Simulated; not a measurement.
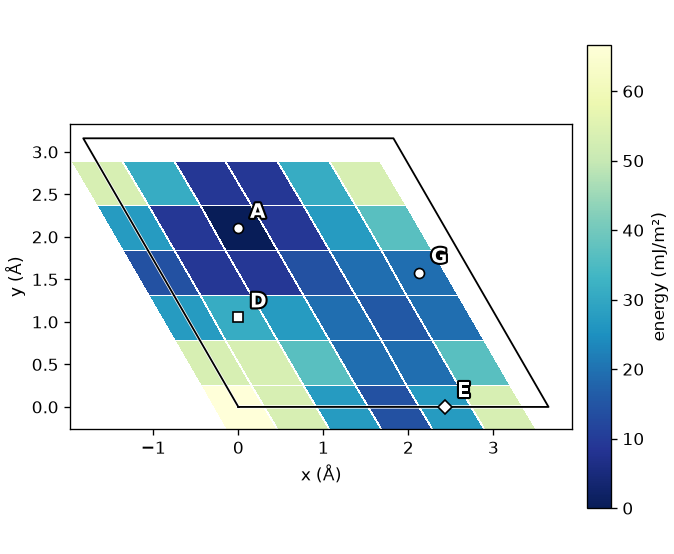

A bilayer of two ZrS₂ sheets (1T type) (6 atoms in the cell). The upper layer of a bilayer is slid over the lower one; relaxed at each slide: nothing; the origin of the map has S4 above S3; the distance between the facing planes is held at 3.29 Å. Places are given modulo a cell vector. The map is drawn in real space over the plane of the slide. Grid: 6 × 6 points; 10 points were computed and 26 follow by symmetry. Energies are in mJ/m², from the lowest grid point. At a held distance the lowest stacking need not be the one that binds best once the distance relaxes. These are results of DFT PBE+D3(BJ), scalar-relativistic, plane waves, PAW, not measurements. Settings: cutoff 420 eV, k-mesh 9×9×1, gaussian smearing 0.05 eV, no spin polarisation.

The picture shows one coloured cell a grid point, the outline of one cell of the plane, lettered points.

### What kind of point is each of A, D, E: minimum, saddle, maximum or slope?

A: minimum; D: on a slope; E: on a slope. (In these two coordinates alone; a stationary point may lie a little off the grid point.)

### Rank the lettered points by energy, lowest first.

A (0.0 mJ/m²), G (19.4 mJ/m²), E (27.3 mJ/m²), D (31.1 mJ/m²).

PAW datasets: the set soft_1.

Cost: the run behind this (6 atoms in its input) took 3.4 min on one thread of Arm Neoverse V2. The command was `dft run input.yaml --threads 1 --pin off --max-ram 3072MiB --backend cpu --events-out ev --progress --plain --runs-dir out`. The host was shared, so the time is rough. The program was a development build.
